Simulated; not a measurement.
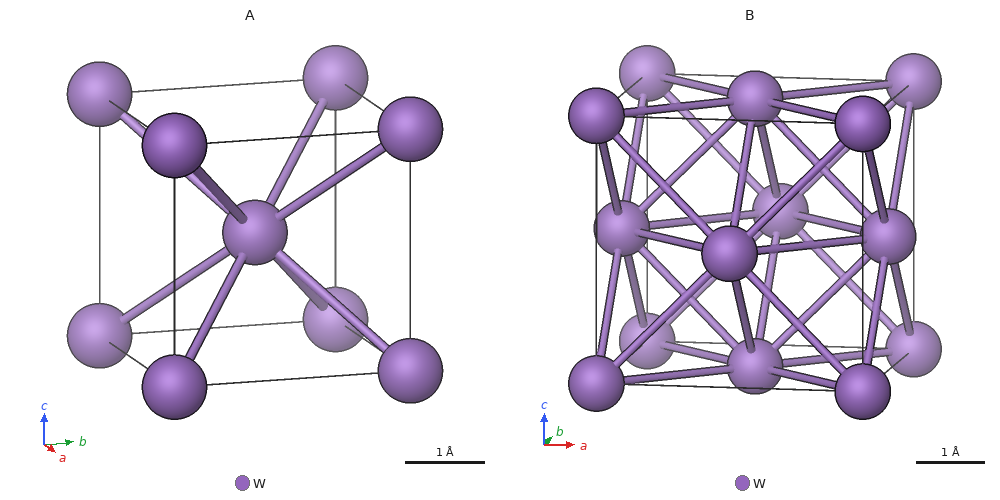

Two structures of W, each relaxed (cell and atoms) at zero pressure; conventional cells in solid outline, small ones repeated, each panel with its own scale. Alike in all runs: unnamed code; functional PBEsol; potentials all-electron LAPW, scalar-relativistic; basis error allowed 0.001 eV/atom; occupations fermi-dirac, width 0.05 eV; no spin polarisation; no spin-orbit coupling. The k meshes have like spacings.

Give the type and space group of each panel.

A: body-centred cubic (W type), Im-3m; B: face-centred cubic (Cu type), Fm-3m.

Which of these is lowest in energy, and how far above it do the others lie?

A, then B (+486 meV/atom), static energies at zero smearing.

Collect the results in a table.

| panel | space group | E − E(lowest) (meV/atom) | volume (Å³/atom) |
| --- | --- | --- | --- |
| A | Im-3m | 0 | 15.7 |
| B | Fm-3m | 486 | 16.0 |

The starts are database entries or structure types tried for this composition, and the most stable form need not be among them.

Caveat: spin-orbit coupling is left out, which matters for W, if less for volumes and forces than for levels.

Time and hardware: of two timed runs behind this (PBEsol cell relaxation), the shorter took 22 s of wall time and the longer 23 s, on one thread of AMD EPYC 7R43 (Zen 3) or Arm Neoverse V2. The hosts were shared, and the program was a development build.
